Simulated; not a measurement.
SnSb

Input

```
crystal:
  lattice:
    - [2.153413929, 1.2432741116, 3.5737475825]
    - [-2.153413929, 1.2432741116, 3.5737475825]
    - [0.0, -2.4865482231, 3.5737475825]
  atoms:
    - { symbol: Sn, position: [0.0, 0.0, 0.0] }
    - { symbol: Sb, position: [0.5, 0.5, 0.5] }
basis:
  ecutwfc: 420
kpoints:
  mp_grid: { grid: [12, 12, 12] }
hamiltonian:
  xc: pbe
scf:
  occupations: { method: gaussian, width: 0.1 }
output:
  forces: true
  stress: true
  eigenvalues: true
  write_density: true
  write_potential: true
  elf: true
  volumetric_format: npy
relax:
  adjacent_minimum: "off"
  f_tol: 0.005
  max_steps: 80
  cell: { stress_tol: 0.05 }
```

Command:

```sh
dft run input.yaml --threads 2 --pin off --max-ram 5120MiB --backend cpu --events-out ev --progress --plain --runs-dir out
```

Below, planes, directions and counts refer to the standardised cell (a = 6.19 Å, b = 6.19 Å, c = 6.19 Å, α = 89.89°, β = 89.89°, γ = 89.89°).

The fields are those of the relaxed geometry.

Space group R-3m; computed without spin polarisation.

Level of theory: DFT PBE, scalar-relativistic, plane waves, PAW.

Q: What can the converged valence pseudo-density and electron localisation function tell about the bonding?

A: Sn–Sb (3.09 Å): ρ is about 0.24 e/Å³ halfway; the ELF is about 0.55 at the midpoint.

Q: Metal or insulator at this level of theory?

A: It has no gap at the Fermi level at this level of theory.

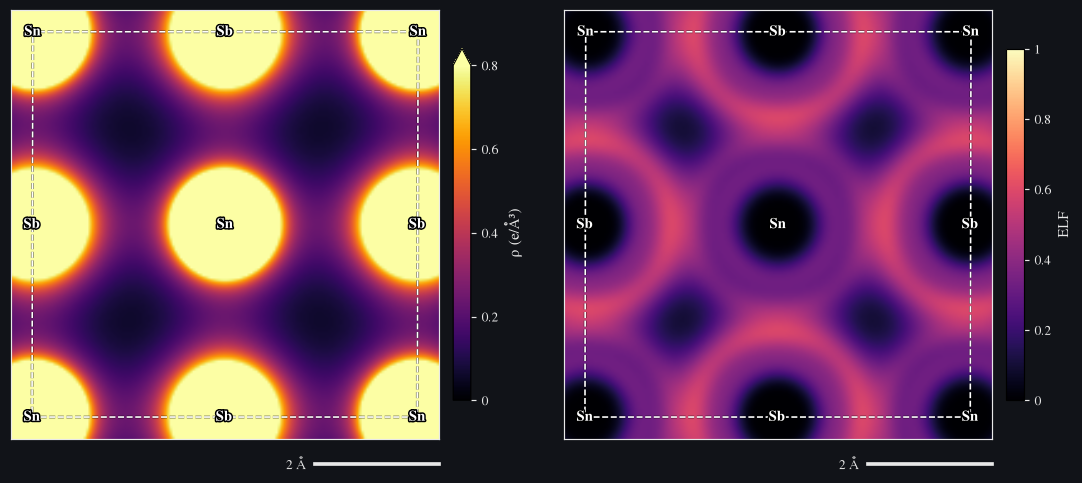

Computed valence pseudo-density and electron localisation function on the (001) plane of the standardised cell, in this order. 
